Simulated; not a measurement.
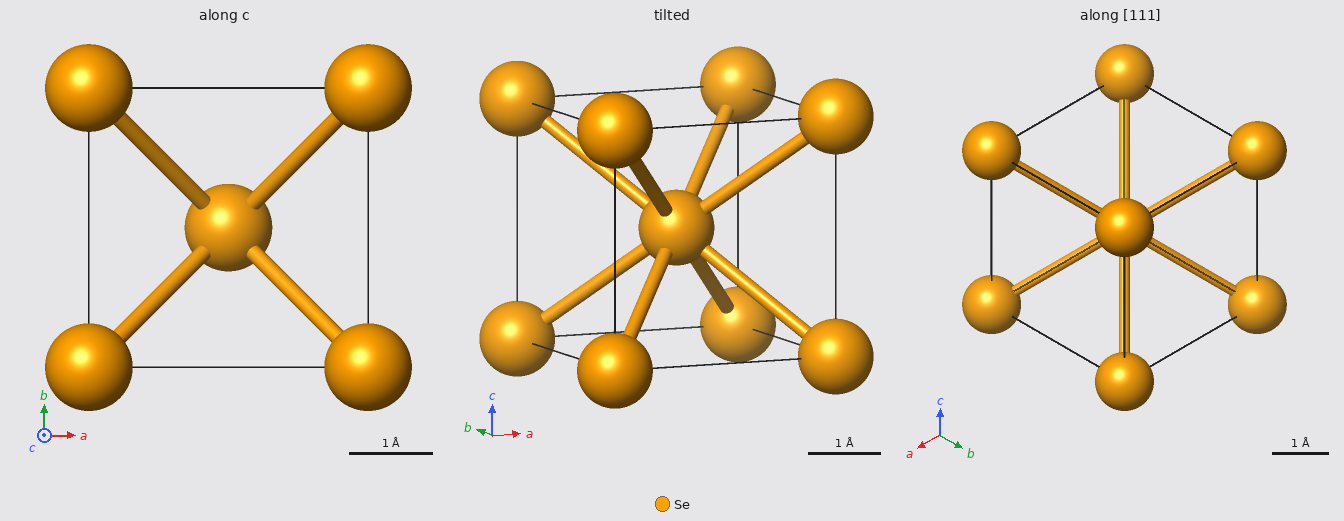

The crystal in a ball-and-stick representation, seen along the c axis, slightly off an axis and along [111]. One drawn cell (a repeat of the simulation cell) is framed, with atoms on its boundary repeated.

Unit-cell dimensions: a = 3.39 Å, b = 3.39 Å, c = 3.41 Å, α = 90.00°, β = 90.00°, γ = 90.00°.

Connected in the drawing: Se–Se up to 3.38 Å (cut-off distances).

### What is the number of atoms per cell?

2 (selenium), counting shared atoms by their share.

### What structure would it have without the distortion?

Strictly the space group is I4/mmm (No. 139, within 0.01 Å). It is a distorted form of a body-centred cubic structure, space group Im-3m (No. 229) within 0.25 Å: body-centred cubic (W type).

It goes back to a structure listed in the Materials Project. The cell was then strained or its atoms displaced on purpose. It was run through an electronic-structure code as a DFT input.

Time and hardware: the LDA single point behind this took 11 s (wall time) on one thread (processor not recorded). Command: `dft run input.yaml --threads 1 --pin off --max-ram 1228MiB --backend cpu --events-out ev --progress --plain --runs-dir out`. The program was a development build.
